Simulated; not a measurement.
## Geometry relaxation of Ga8N7 (part 2 of 2)

Continued. System: Ga8N7 (defect cell, 15 atoms in the cell). Method: DFT PBE, scalar-relativistic, plane waves, PAW, spin-polarised; cutoff 420 eV, 4×4×4 k-mesh, Gaussian smearing of 0.01 eV, collinear spins. The structure derives from a Materials Project entry. It belongs to a series of runs on one base structure; here: N vacancy (site b), charge +0, atoms relaxed at the host's cell.

Geometry of the input (Å; fractional positions):
```
0.0000  0.0000  5.2432
3.2184  5.5744  0.0000
-6.4367  -0.0000  0.0000
Ga 0.4991  0.1667  0.3333
Ga 0.4991  0.1667  0.8333
Ga 0.4991  0.6667  0.3333
Ga 0.4991  0.6667  0.8333
Ga 0.9991  0.3333  0.6667
Ga 0.9991  0.3333  0.1667
Ga 0.9991  0.8333  0.6667
Ga 0.9991  0.8333  0.1667
N  0.8759  0.1667  0.8333
N  0.8759  0.6667  0.3333
N  0.8759  0.6667  0.8333
N  0.3759  0.3333  0.6667
N  0.3759  0.3333  0.1667
N  0.3759  0.8333  0.6667
N  0.3759  0.8333  0.1667
```

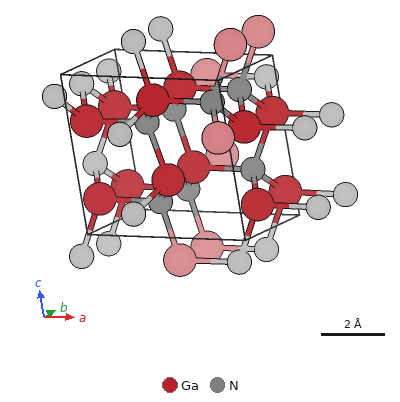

Figure 1. The geometry at step 3 of the log (ball-and-stick view of the cell of the calculation, seen slightly off an axis; neighbours outside the cell are drawn fainter).

```
SCF converged after 5 iterations
Magnetization: 0.0000 μB (69.5000 up, 69.5000 down)
Absolute magnetization: 0.0000 μB (∫|ρ↑−ρ↓|, with the PAW one-centre terms)
Spin contamination: 0.0000 ħ² per cell (⟨S²⟩ above its minimum at these occupations)
Per-site moments (μB) at R_I (Å): [(1.7849318711960182e-7, 0.8149743656497386), (-2.0954804509081884e-8, 0.8093544680903407), (-2.0954804161263226e-8, 0.8093544680903413), (-2.0954804148506007e-8, 0.8093544680903417), (-5.535901095454847e-8, 0.8181991321418188), (-5.5359010958832227e-8, 0.8181991321418186), (2.9092109694371026e-8, 0.8109292146074781), (-5.5359010954768474e-8, 0.8181991321418185), (-5.648908064364145e-7, 0.8109292146074781), (-5.64890806457065e-7, 0.8109292146074786), (-5.64890806402994e-7, 0.8109292146074791), (6.509942820066596e-7, 0.814078836967488), (6.5099428202521e-7, 0.8140788369674883), (-3.34426223581388e-8, 0.8093544680903407), (6.509942821370534e-7, 0.8140788369674877)]
Free energy (F): -32956.117805 eV
Harris-Foulkes:  -32956.117805 eV  (|F-HF|=6.53e-8)
Internal energy: -32956.117805 eV  (E = F + TS)
E sigma→0 (E₀):  -32956.117805 eV
Fermi energy:    11.046848 eV
--- Per-component energies (eV) ---
  E_band       = -168.114295
  E_kinetic    = 1832.318666
  E_local      = -15839.502908  (includes V_loc(G=0)·N_el)
  E_nonlocal   = 3742.981196
  E_hartree    = 7277.979826
  E_xc         = -966.083671
  E_vxc        = -990.579827  (∫ρ·V_xc dr)
  E_paw        = -16828.361600  (= ΣΔE_a)
  E_vpaw       = -3469.290950  (= ΣTr[D̂ρ^β])
  E_aug_tail   = 0.000350  (compensation charges beyond the density's cutoff)
  E_ewald      = -12175.449664
  E_smearing   = -0.000000  (= −TS)
  E_closure    = -0.000000  (closes the sum)
  Σ components = -32956.117805   (vs F -32956.117805, Δ=0.00e0)
--- Forces (eV/Å), atoms counted from 1 ---
  atom   1  Ga    -0.00000000     0.00000000    -0.00605735
  atom   2  Ga    -0.00000000     0.00460356    -0.00728172
  atom   3  Ga     0.00398680    -0.00230178    -0.00728172
  atom   4  Ga    -0.00398680    -0.00230178    -0.00728172
  atom   5  Ga     0.00208253    -0.00120235    -0.00475315
  atom   6  Ga    -0.00208253    -0.00120235    -0.00475315
  atom   7  Ga     0.00000000    -0.00000000    -0.00539307
  atom   8  Ga    -0.00000000     0.00240470    -0.00475315
  atom   9  N      0.00000000    -0.00047110     0.00764802
  atom  10  N     -0.00040798     0.00023555     0.00764802
  atom  11  N      0.00040798     0.00023555     0.00764802
  atom  12  N     -0.00264230     0.00152553     0.00833017
  atom  13  N      0.00264230     0.00152553     0.00833017
  atom  14  N      0.00000000     0.00000000    -0.00022067
  atom  15  N      0.00000000    -0.00305106     0.00833017
  max |Σ_I F_I| component: 1.59e-4 eV/Å
--- Band table (eV; the first three rows and the last of 26) ---
  k-point 0 ↑: bands = ["-6.7613", "-6.1131", "-6.1131", "-6.0929", "-6.0283", "-5.9598", "-5.9598", "-4.7914", "-4.7914", "-4.7867", "-4.7404", "-4.7404", "-4.6104", "-4.5994", "-4.5994", "-4.5708", "-4.5708", "-4.5662", "-4.5652", "-4.5258", "-4.5258", "-4.5143", "-4.4893", "-4.4893", "-4.4477", "-4.4477", "-4.4429", "-4.4353", "-4.4255", "-4.4255", "-4.3895", "-4.3895", "-4.3847", "-4.3743", "-4.3743", "-4.3649", "-4.3343", "-4.3343", "-4.3066", "-4.2755", "-4.2755", "-3.1960", "-3.1960", "-3.1335", "-2.8292", "-2.6520", "-2.6520", "2.1161", "2.4045", "2.7825", "2.7825", "3.3236", "4.0743", "4.0743", "4.8348", "4.8348", "5.4598", "6.1973", "6.3608", "6.6182", "6.6182", "6.7495", "6.7495", "7.8212", "7.8470", "7.8470", "8.0682", "8.5260", "8.5260", "11.4830", "11.7872", "12.7035", "12.7035", "13.3032", "13.8190", "13.8190", "14.0291", "14.5818", "14.5818", "15.1806", "15.1806", "15.9126", "17.2344", "18.3249", "18.3853"]
  k-point 1 ↑: bands = ["-6.6424", "-6.1652", "-6.1046", "-6.0767", "-6.0238", "-5.9664", "-5.9619", "-4.8013", "-4.7922", "-4.7835", "-4.7267", "-4.7181", "-4.5995", "-4.5944", "-4.5910", "-4.5767", "-4.5621", "-4.5477", "-4.5452", "-4.5319", "-4.5267", "-4.4983", "-4.4848", "-4.4734", "-4.4578", "-4.4557", "-4.4494", "-4.4387", "-4.4311", "-4.4263", "-4.4050", "-4.3987", "-4.3890", "-4.3829", "-4.3821", "-4.3705", "-4.3498", "-4.3467", "-4.3190", "-4.2870", "-4.2800", "-3.6511", "-3.2889", "-3.1487", "-2.8073", "-2.5268", "-2.5030", "2.3460", "2.6896", "3.0237", "3.1444", "3.3310", "4.1808", "4.2688", "4.6184", "4.8186", "5.3586", "5.7368", "5.9495", "6.6780", "6.7474", "6.8658", "7.0175", "7.1926", "7.3880", "7.7438", "8.0045", "8.1736", "8.4180", "11.3889", "11.8364", "12.4029", "12.6140", "14.1035", "14.1374", "14.6020", "14.6364", "14.8614", "14.8811", "15.5417", "15.6775", "15.9376", "17.0440", "17.5888", "17.9052"]
  k-point 2 ↑: bands = ["-6.4260", "-6.3160", "-6.0954", "-6.0626", "-6.0048", "-5.9812", "-5.9647", "-4.8056", "-4.7937", "-4.7805", "-4.7113", "-4.7037", "-4.5956", "-4.5925", "-4.5750", "-4.5685", "-4.5516", "-4.5277", "-4.5164", "-4.5155", "-4.5100", "-4.4996", "-4.4956", "-4.4831", "-4.4750", "-4.4606", "-4.4536", "-4.4408", "-4.4305", "-4.4242", "-4.4150", "-4.4109", "-4.3993", "-4.3942", "-4.3696", "-4.3655", "-4.3654", "-4.3333", "-4.3125", "-4.2832", "-4.2771", "-4.1082", "-3.3531", "-3.1611", "-2.7062", "-2.5385", "-2.4303", "2.7559", "2.8417", "3.2356", "3.4031", "3.4839", "4.3606", "4.6067", "4.9799", "4.9843", "5.1047", "5.1817", "5.4470", "5.6729", "6.4736", "6.7977", "6.9376", "7.0201", "7.4955", "7.5486", "8.1456", "8.3521", "8.6598", "10.1495", "12.0589", "12.2196", "13.5956", "13.9806", "14.5965", "14.7621", "14.8129", "15.3060", "15.8457", "16.1669", "16.4320", "16.5318", "16.9260", "17.0043", "17.2116"]
  k-point 12 ↓: bands = ["-6.1967", "-6.1005", "-6.0799", "-6.0630", "-6.0098", "-5.9902", "-5.9496", "-4.8022", "-4.7714", "-4.7692", "-4.7390", "-4.7053", "-4.5894", "-4.5786", "-4.5679", "-4.5570", "-4.5510", "-4.5468", "-4.5394", "-4.5317", "-4.5213", "-4.5206", "-4.5027", "-4.4918", "-4.4887", "-4.4841", "-4.4598", "-4.4419", "-4.4285", "-4.4248", "-4.4151", "-4.4100", "-4.4049", "-4.3815", "-4.3713", "-4.3593", "-4.3538", "-4.3499", "-4.3197", "-4.3059", "-3.9372", "-3.7667", "-3.5098", "-3.4631", "-3.4087", "-2.9378", "-2.7398", "2.1465", "2.8464", "3.1327", "3.6431", "3.8639", "4.0257", "4.5629", "4.9091", "5.0875", "5.6010", "6.6189", "6.6515", "6.7157", "6.8523", "7.0231", "7.0572", "7.0732", "7.2616", "7.2930", "7.3831", "7.5273", "8.4977", "11.1764", "11.3378", "11.8879", "14.1226", "14.1667", "14.3290", "14.6251", "14.6745", "15.0074", "15.7295", "16.1435", "16.2988", "16.4074", "16.4414", "16.4756", "16.5316"]
--- Relaxed structure (4 steps of the walk, 4 accepted, 0 SCFs on fresh bases) ---
  F+E_penalty+E_count = -32956.11780531 eV   max|allowed force component| = 8.320e-3 eV/Å
  atoms:
    - { symbol: Ga, position: [0.5113765490501606, 0.1666666666666667, 0.33333333333333337] }
    - { symbol: Ga, position: [0.4991491073785407, 0.1655844302751489, 0.8327922151375744] }
    - { symbol: Ga, position: [0.4991491073785407, 0.6672077848624257, 0.33441556972485115] }
    - { symbol: Ga, position: [0.4991491073785407, 0.6672077848624256, 0.8327922151375745] }
    - { symbol: Ga, position: [0.993454376027547, 0.328734478968413, 0.657468957936826] }
    - { symbol: Ga, position: [0.993454376027547, 0.32873447896841307, 0.17126552103158704] }
    - { symbol: Ga, position: [0.9997453691966296, 0.8333333333333336, 0.6666666666666667] }
    - { symbol: Ga, position: [0.993454376027547, 0.8425310420631742, 0.1712655210315871] }
    - { symbol: N, position: [0.8759783209663559, 0.16623051229668523, 0.8331152561483427] }
    - { symbol: N, position: [0.8759783209663559, 0.6668847438516574, 0.3337694877033148] }
    - { symbol: N, position: [0.8759783209663559, 0.6668847438516575, 0.8331152561483428] }
    - { symbol: N, position: [0.37721466569171264, 0.3322659231743207, 0.6645318463486413] }
    - { symbol: N, position: [0.37721466569171264, 0.3322659231743207, 0.1677340768256794] }
    - { symbol: N, position: [0.3756235346607418, 0.8333333333333336, 0.6666666666666667] }
    - { symbol: N, position: [0.37721466569171264, 0.835468153651359, 0.16773407682567942] }
--- Löwdin populations: 15 sites ---
  site symbol       q [e]    m [muB]
     0     Ga     12.4012     0.0000
     1     Ga     12.2368    -0.0000
     2     Ga     12.2368    -0.0000
     3     Ga     12.2368    -0.0000
     4     Ga     12.4695    -0.0000
     5     Ga     12.4695    -0.0000
     6     Ga     12.2429     0.0000
     7     Ga     12.4695    -0.0000
     8      N      5.7078    -0.0000
     9      N      5.7078    -0.0000
    10      N      5.7078    -0.0000
    11      N      5.7010     0.0000
    12      N      5.7010     0.0000
    13      N      5.7305    -0.0000
    14      N      5.7010     0.0000
  spilling = 0.002015 (of n_electrons = 139.000000)
```

## File populations.tsv
```
# site	symbol	l	j	q_up	q_dn
# orbitals = lowdin
# n_electrons = 139.000000
# spilling = 0.002015
0	Ga	0_4S	-	0.457559	0.457559
0	Ga	1_4P	-	0.752268	0.752267
0	Ga	2_3D	-	4.990786	4.990786
1	Ga	0_4S	-	0.419467	0.419467
1	Ga	1_4P	-	0.708914	0.708914
1	Ga	2_3D	-	4.990001	4.990001
2	Ga	0_4S	-	0.419467	0.419467
2	Ga	1_4P	-	0.708914	0.708914
2	Ga	2_3D	-	4.990001	4.990001
3	Ga	0_4S	-	0.419467	0.419467
3	Ga	1_4P	-	0.708914	0.708914
3	Ga	2_3D	-	4.990001	4.990001
4	Ga	0_4S	-	0.495518	0.495518
4	Ga	1_4P	-	0.748522	0.748523
4	Ga	2_3D	-	4.990698	4.990698
5	Ga	0_4S	-	0.495518	0.495518
5	Ga	1_4P	-	0.748522	0.748523
5	Ga	2_3D	-	4.990698	4.990698
6	Ga	0_4S	-	0.415965	0.415965
6	Ga	1_4P	-	0.715572	0.715572
6	Ga	2_3D	-	4.989928	4.989928
7	Ga	0_4S	-	0.495518	0.495518
7	Ga	1_4P	-	0.748522	0.748523
7	Ga	2_3D	-	4.990698	4.990698
8	N	0_2S	-	0.727275	0.727275
8	N	1_2P	-	2.126636	2.126637
9	N	0_2S	-	0.727275	0.727275
9	N	1_2P	-	2.126636	2.126637
10	N	0_2S	-	0.727275	0.727275
10	N	1_2P	-	2.126636	2.126637
11	N	0_2S	-	0.723255	0.723255
11	N	1_2P	-	2.127263	2.127262
12	N	0_2S	-	0.723255	0.723255
12	N	1_2P	-	2.127263	2.127262
13	N	0_2S	-	0.710312	0.710312
13	N	1_2P	-	2.154921	2.154921
14	N	0_2S	-	0.723255	0.723255
14	N	1_2P	-	2.127263	2.127262
```

## Trajectory as extended XYZ (Å, eV, eV/Å), 4 frames, from step=1 to step=4
```
15
Lattice="0.0000 0.0000 5.2432 3.2184 5.5744 0.0000 -6.4367 -0.0000 0.0000" Properties=species:S:1:pos:R:3:forces:R:3 step=1 energy=-32956.03434
Ga   -1.6092    0.9291    2.6170    0.0000   0.0000   0.4522
Ga   -4.8276    0.9291    2.6170    0.0000  -0.1310   0.1240
Ga    0.0000    3.7163    2.6170   -0.1135   0.0655   0.1240
Ga   -3.2184    3.7163    2.6170    0.1135   0.0655   0.1240
Ga   -3.2184    1.8581    5.2386    0.5148  -0.2972  -0.4276
Ga    0.0000    1.8581    5.2386   -0.5148  -0.2972  -0.4276
Ga   -1.6092    4.6453    5.2386    0.0000   0.0000   0.0348
Ga    1.6092    4.6453    5.2386    0.0000   0.5944  -0.4276
N    -4.8276    0.9291    4.5923    0.0000  -0.0686  -0.0079
N     0.0000    3.7163    4.5923   -0.0594   0.0343  -0.0079
N    -3.2184    3.7163    4.5923    0.0594   0.0343  -0.0079
N    -3.2184    1.8581    1.9707   -0.0519   0.0299   0.1398
N     0.0000    1.8581    1.9707    0.0519   0.0299   0.1398
N    -1.6092    4.6453    1.9707    0.0000   0.0000   0.0281
N     1.6092    4.6453    1.9707    0.0000  -0.0599   0.1398
15
Lattice="0.0000 0.0000 5.2432 3.2184 5.5744 0.0000 -6.4367 -0.0000 0.0000" Properties=species:S:1:pos:R:3:forces:R:3 step=2 energy=-32956.10980
Ga   -1.6092    0.9291    2.6613    0.0000   0.0000   0.0456
Ga   -4.8276    0.9293    2.6221    0.0000  -0.1105  -0.0308
Ga    0.0002    3.7161    2.6221   -0.0957   0.0552  -0.0308
Ga   -3.2186    3.7161    2.6221    0.0957   0.0552  -0.0308
Ga   -3.1730    1.8320    5.2133   -0.0038   0.0022  -0.1110
Ga   -0.0453    1.8320    5.2133    0.0038   0.0022  -0.1110
Ga   -1.6092    4.6453    5.2441    0.0000   0.0000   0.0208
Ga    1.6092    4.6977    5.2133    0.0000  -0.0044  -0.1110
N    -4.8276    0.9324    4.5994    0.0000  -0.0881  -0.0771
N     0.0029    3.7146    4.5994   -0.0763   0.0440  -0.0771
N    -3.2212    3.7146    4.5994    0.0763   0.0440  -0.0771
N    -3.2111    1.8539    1.9652    0.0207  -0.0119   0.2032
N    -0.0073    1.8539    1.9652   -0.0207  -0.0119   0.2032
N    -1.6092    4.6453    1.9773    0.0000   0.0000  -0.0191
N     1.6092    4.6538    1.9652    0.0000   0.0239   0.2032
15
Lattice="0.0000 0.0000 5.2432 3.2184 5.5744 0.0000 -6.4367 -0.0000 0.0000" Properties=species:S:1:pos:R:3:forces:R:3 step=3 energy=-32956.11709
Ga   -1.6092    0.9291    2.6786    0.0000   0.0000  -0.0036
Ga   -4.8276    0.9232    2.6190    0.0000   0.0067  -0.0353
Ga   -0.0051    3.7192    2.6190    0.0058  -0.0034  -0.0353
Ga   -3.2133    3.7192    2.6190   -0.0058  -0.0034  -0.0353
Ga   -3.1731    1.8320    5.2109   -0.0083   0.0048  -0.0389
Ga   -0.0453    1.8320    5.2109    0.0083   0.0048  -0.0389
Ga   -1.6092    4.6453    5.2402    0.0000   0.0000   0.0198
Ga    1.6092    4.6976    5.2109    0.0000  -0.0095  -0.0389
N    -4.8276    0.9285    4.5935    0.0000  -0.0268   0.0041
N    -0.0005    3.7165    4.5935   -0.0232   0.0134   0.0041
N    -3.2179    3.7165    4.5935    0.0232   0.0134   0.0041
N    -3.2083    1.8523    1.9744   -0.0047   0.0027   0.0674
N    -0.0101    1.8523    1.9744    0.0047   0.0027   0.0674
N    -1.6092    4.6453    1.9702    0.0000   0.0000  -0.0082
N     1.6092    4.6569    1.9744    0.0000  -0.0054   0.0674
15
Lattice="0.0000 0.0000 5.2432 3.2184 5.5744 0.0000 -6.4367 -0.0000 0.0000" Properties=species:S:1:pos:R:3:forces:R:3 step=4 energy=-32956.11781
Ga   -1.6092    0.9291    2.6812    0.0000   0.0000  -0.0061
Ga   -4.8276    0.9230    2.6171    0.0000   0.0046  -0.0073
Ga   -0.0052    3.7193    2.6171    0.0040  -0.0023  -0.0073
Ga   -3.2131    3.7193    2.6171   -0.0040  -0.0023  -0.0073
Ga   -3.1740    1.8325    5.2088    0.0021  -0.0012  -0.0048
Ga   -0.0444    1.8325    5.2088   -0.0021  -0.0012  -0.0048
Ga   -1.6092    4.6453    5.2418    0.0000   0.0000  -0.0054
Ga    1.6092    4.6966    5.2088    0.0000   0.0024  -0.0048
N    -4.8276    0.9266    4.5929    0.0000  -0.0005   0.0076
N    -0.0021    3.7175    4.5929   -0.0004   0.0002   0.0076
N    -3.2163    3.7175    4.5929    0.0004   0.0002   0.0076
N    -3.2081    1.8522    1.9778   -0.0026   0.0015   0.0083
N    -0.0103    1.8522    1.9778    0.0026   0.0015   0.0083
N    -1.6092    4.6453    1.9695    0.0000   0.0000  -0.0002
N     1.6092    4.6572    1.9778    0.0000  -0.0031   0.0083
```

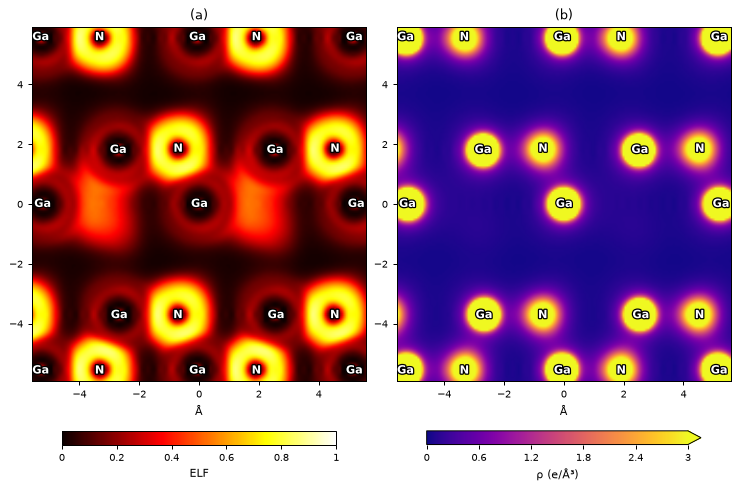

Figure 2. (a) electron localisation function; (b) valence pseudo-density on the (011) plane of the calculation cell. Atoms in the plane: Ga and N. Ga–N (1.96 Å): ρ is about 0.73 e/Å³ halfway; the ELF is about 0.45 at the midpoint. Ga–N (2.01 Å): the density is about 0.65 e/Å³ at the midpoint; the ELF is about 0.45 at the midpoint. Away from the nuclei the density in this plane falls to 0.03 e/Å³ at its lowest. In a PAW calculation such maps are meaningful between the atoms, not at the nuclei.

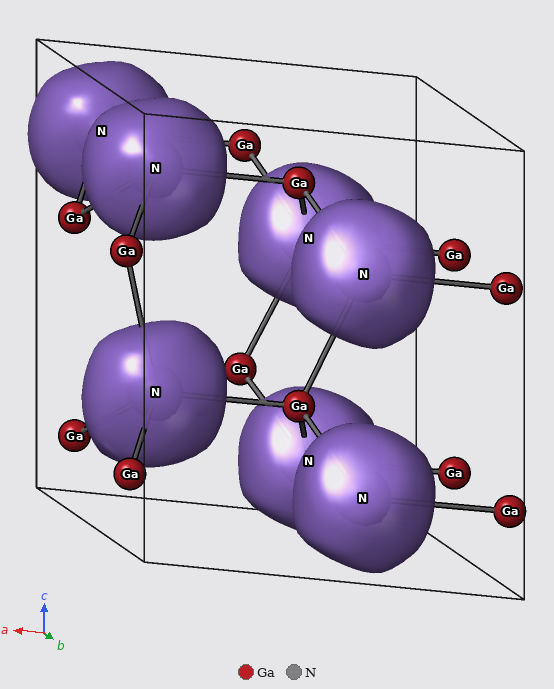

Figure 3. Isosurface of the electron localisation function at 0.6 (purple), seen at an oblique angle. Only the valence region is drawn (cores and ρ < 0.01 e/Å³ removed). Sticks mark near contacts. The outline is the calculation cell. Values along some short contacts: Ga–N (1.96 Å): the ELF is about 0.45 at the midpoint. Ga–N (2.01 Å): the ELF is about 0.45 at the midpoint.

## Results in brief

```csv
quantity,value
outcome,converged
electrons treated,139
free energy,−32956.1178 eV
Fermi energy,11.047 eV
gap on the k-point mesh,0.13 eV
net moment of the cell,0.00 μB
integrated absolute moment,0.00 μB
final volume,188.13 Å³
largest force (length of the vector) at the end,0.009 eV/Å
wall time,27 s (CPU time 1.8 min)
peak memory,0.86 GiB
```

## Notes

Warnings of the run: starting moments were lost or changed.

Hardware used: 4 threads of Intel Xeon 6975P-C (Granite Rapids). The machine was shared with other jobs. The program was a development build.
